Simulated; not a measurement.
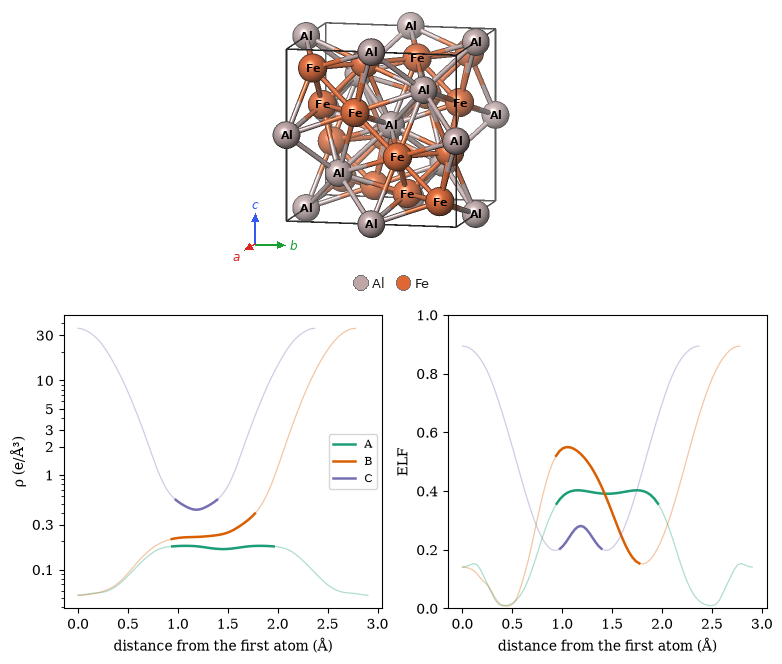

AlFe2. Valence pseudo-density and ELF along straight lines between neighbouring atoms. Thin, pale parts lie inside the atomic spheres. The structure is drawn too.

Space group Fd-3m; a cell that goes back to a database of computed crystals (as listed there, or changed since), not necessarily the ambient phase; computed pressure about −17 GPa in this cell; computed without spin polarisation.

Method: DFT PBEsol, scalar-relativistic, plane waves, PAW.

The density is the valence pseudo-density of a PAW calculation; it isn't the true density close to the nuclei.

```
Al Fe
1.0
     6.70263    0.00000    0.00000
     0.00000    6.70263    0.00000
     0.00000    0.00000    6.70263
Al Fe
8 16
Direct
  0.75000 0.25000 0.25000
  0.25000 0.75000 0.25000
  0.25000 0.25000 0.75000
  0.75000 0.75000 0.75000
  0.50000 0.00000 0.00000
  0.00000 0.50000 0.00000
  0.00000 0.00000 0.50000
  0.50000 0.50000 0.50000
  0.37500 0.12500 0.37500
  0.87500 0.62500 0.37500
  0.87500 0.12500 0.87500
  0.37500 0.62500 0.87500
  0.37500 0.37500 0.12500
  0.87500 0.87500 0.12500
  0.87500 0.37500 0.62500
  0.37500 0.87500 0.62500
  0.12500 0.37500 0.37500
  0.62500 0.87500 0.37500
  0.62500 0.37500 0.87500
  0.12500 0.87500 0.87500
  0.12500 0.12500 0.12500
  0.62500 0.62500 0.12500
  0.62500 0.12500 0.62500
  0.12500 0.62500 0.62500
```

### Which curve belongs to which contact (Al–Al, Al–Fe and Fe–Fe)? The first atom named is at distance zero.

Curve A: Al–Al (2.90 Å): ρ at the midpoint is about 0.17 e/Å³; the ELF is about 0.40 at the midpoint. Curve B: Al–Fe (2.78 Å): ρ at the midpoint is about 0.23 e/Å³; the ELF is about 0.40 at the midpoint. Curve C: Fe–Fe (2.37 Å): the density is about 0.43 e/Å³ at the midpoint; the ELF is about 0.30 at the midpoint; no shared electron pair shows on this line.

Time and hardware: the PBEsol single point behind this (6 atoms in its input) took 6.5 s of wall time on one thread of Intel Xeon 6975P-C (Granite Rapids), with a peak memory of 0.45 GiB. Launch command: `dft run input.yaml --threads 1 --pin off --max-ram 2560MiB --backend cpu --events-out ev --progress --plain --runs-dir out`. The host was shared, and the program was a development build.
